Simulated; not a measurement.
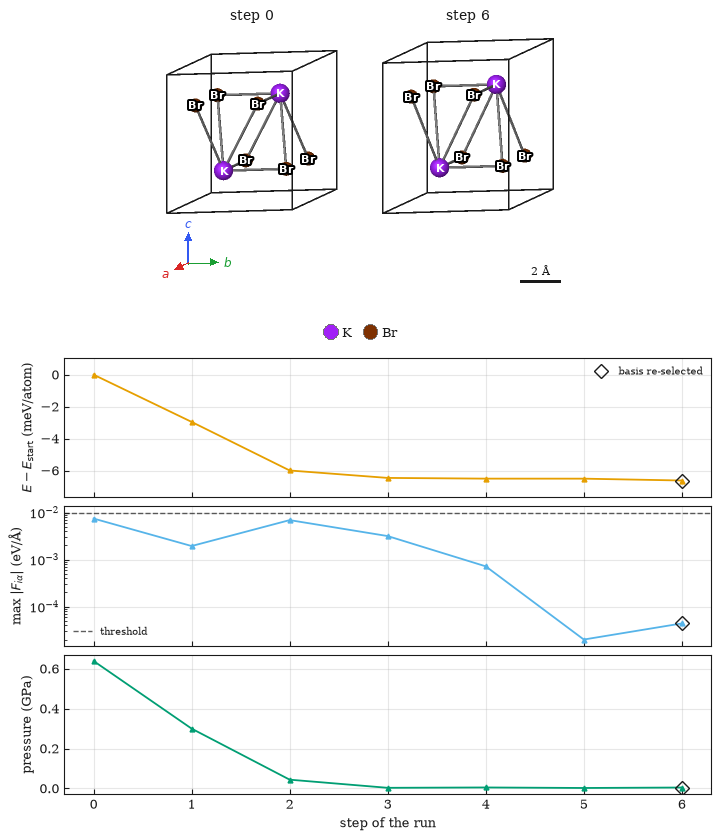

First and last geometry of a relaxation of a crystal of KBr$_{3}$ (built on the database_194 type), with the history of the run. A ball-and-stick model of the cell of the calculation, seen slightly off an axis.

Case: structure listed in a database for this formula (P6_3/mmc, No. 194).

Method: DFT PBE, scalar-relativistic, plane waves, PAW.

The input:
```yaml
crystal:
  lattice:
    - [6.4123585143, 0.0, 0.0]
    - [-3.2061792572, 5.5532653716, 0.0]
    - [0.0, 0.0, 7.0870377701]
  atoms:
    - { symbol: K, position: [0.33333333, 0.66666667, 0.75] }
    - { symbol: K, position: [0.66666667, 0.33333333, 0.25] }
    - { symbol: Br, position: [0.16755417, 0.33510834, 0.25] }
    - { symbol: Br, position: [0.16755417, 0.83244583, 0.25] }
    - { symbol: Br, position: [0.66489166, 0.83244583, 0.25] }
    - { symbol: Br, position: [0.83244583, 0.66489166, 0.75] }
    - { symbol: Br, position: [0.83244583, 0.16755417, 0.75] }
    - { symbol: Br, position: [0.33510834, 0.16755417, 0.75] }
basis:
  ecutwfc: 420
kpoints:
  mp_grid: { grid: [6, 6, 6] }
hamiltonian:
  xc: pbe
scf:
  occupations: { method: gaussian, width: 0.1 }
output:
  forces: true
  stress: true
  eigenvalues: true
relax:
  adjacent_minimum: "off"
  f_tol: 0.01
  max_steps: 80
  cell: { stress_tol: 0.05 }
```

Launched with:
```bash
dft run input.yaml --threads 1 --pin off --max-ram 2560MiB --backend cpu --events-out ev --progress --plain --runs-dir out
```

What do the curves and the structures tell?

Answer. It converged. The largest moves relative to the cell, 0.004 Å, are those of Br3, Br4, Br5, Br6, Br7 and Br8. Br7 goes along [1 −1 0]. K stays in place. Cell: a = b 6.412 → 6.438 Å (+0.4 %), c 7.087 → 7.693 Å (+8.6 %). Volume +9.4 %. Among the contacts that change: K1–Br3 3.993 → 4.270 Å, K1–Br6 3.206 → 3.219 Å. The space group stays P6_3/mmc (No. 194). The energy falls by 6.6 meV per atom in 5 accepted moves (6 points after the start). The largest force component goes from 0.0075 to under 0.0001 eV/Å. Pressure: 0.64 GPa at the start and 0.00 GPa at the end. At 1 point the geometry stayed and the basis and grid were re-selected for the new cell (energy shift of 0.1 meV per atom at most each time).

Time and hardware: the PBE cell relaxation behind this (8 atoms in its input) took 1.9 min on one thread of Arm Neoverse V1, with a peak memory of 0.56 GiB. The host was shared, and the program was a development build.
